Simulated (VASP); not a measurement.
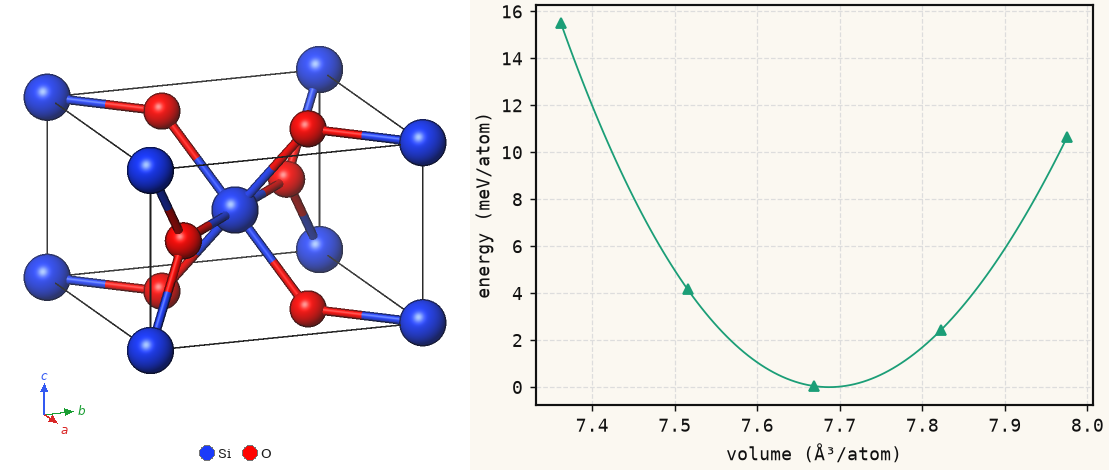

The figure shows the energy against volume for SiO₂, space group P4_2/mnm (No. 136). The conventional cell is drawn beside the plot.

Structure:
```xyz
6
Lattice="4.1544 0.0000 0.0000 0.0000 4.1544 0.0000 0.0000 0.0000 2.6661" Properties=species:S:1:pos:R:3 pbc="T T T"
Si    0.0000    0.0000    0.0000
Si    2.0772    2.0772    1.3330
O     3.3458    0.8086    1.3330
O     1.2686    1.2686    0.0000
O     0.8086    3.3458    1.3330
O     2.8858    2.8858    0.0000
```

Computed with VASP 6.6.1: plane-wave DFT, no spin polarisation; energies at scaled volumes of the given cell, shape and fractions fixed, counted from the fit's minimum, third-order Birch-Murnaghan fit. Level: LDA.

```tsv
setting	value
k mesh	6×6×8
occupations	Gaussian
smearing width	0.02 eV
potentials	VASP PAW LDA potentials, recommended
wave cutoff	520 eV
```

The numbers behind the figure:

```
volume (Å³/atom)  energy (meV/atom)
          7.3621              15.49
          7.5155               4.16
          7.6689               0.05
          7.8223               2.42
          7.9756              10.67
```

Note: the atomic fractions, and in a volume scan the shape, are frozen while scaling, which makes layered, chain and framework solids too stiff.

Cost: 6 timed runs behind this (LDA equation of state; inputs of 6 atoms) took 6.4 to 34 s of wall time each (median 6.8 s), on 2 MPI ranks of Intel Xeon Platinum 8559C (Emerald Rapids). Launch command: `mpirun -np 2 vasp_std > vasp.out`. The hosts were shared with other jobs, which can slow a run.
